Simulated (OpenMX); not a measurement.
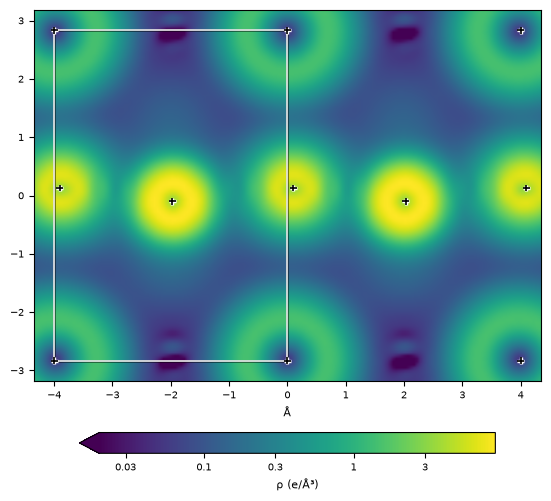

The valence charge density (pseudo) on a plane through atoms (crosses mark nuclei in the plane).

Level of theory: Kohn-Sham DFT of a periodic cell, PBE, OpenMX 2013 PBE set in OpenMX.

Candidates:
A. Bi, a = 4.35 Å, b = 4.35 Å, c = 11.81 Å, α = 90.00°, β = 90.00°, γ = 120.00°. Space group R-3m; not relaxed (largest force 0.7 eV/Å); computed pressure about 9 GPa in this cell.
B. BaTiO3, a = 4.00 Å, b = 4.00 Å, c = 4.02 Å, α = 90.00°, β = 90.00°, γ = 90.00°. Space group P1; not relaxed (largest force 1.3 eV/Å); computed pressure about 5 GPa in this cell.

> Which candidate gave the map?

Candidate B: BaTiO3 on the (011̄) plane of the conventional cell, which holds Ba, Ti and O. Ba–O (2.71 Å): ρ at the midpoint is about 0.23 e/Å³, with its minimum of 0.2 e/Å³ about 1.5 Å from Ba. Ti–O (1.95 Å): the density is about 0.6 e/Å³ at the midpoint.

Wall times: PBE single point (2 atoms), 1.8 min; PBE band structure (5 atoms), 4.8 min. They ran on one thread of Arm Neoverse V2. Launch command of the longer: `openmx BaTiO3.dat -nt 1 > BaTiO3.std`. This isn't a like-for-like benchmark. The hosts were shared with other jobs.
